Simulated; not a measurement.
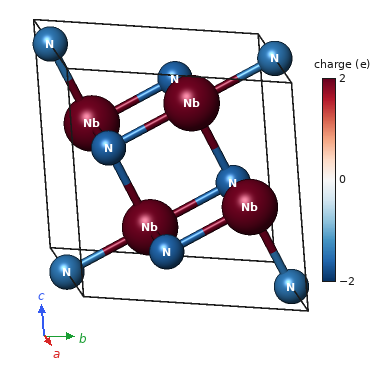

Crystal structure, ball-and-stick style, seen slightly off an axis. Thin lines show the simulation cell, with boundary atoms drawn in all their periodic places. The atoms of this Nb₄N₅ cell are coloured by their Bader charge.

All computed values are from DFT, PAW plane waves, PBEsol. Settings: a plane-wave cutoff of 420 eV, 7×7×7 k-mesh, Fermi-Dirac smearing of 0.01 eV, no spin polarisation.

Q: Which way does the charge move?

A: Most positive: Nb; most negative: N. Charges: about Nb +1.9 e; N -1.6 to -1.4 e.

Note that this is a structure as deposited in the Crystallography Open Database, scaled to 98.7 % of the listed volume, and that it hasn't been relaxed. It went into a calculation with the program.

At this level of theory the cell isn't at rest (force components up to 1.7 eV/Å), so its distances can differ from those at equilibrium, the more so the softer the solid.

The run behind this (9 atoms in its input) took 2.6 min of wall time on one thread (processor not recorded). The program was a development build.
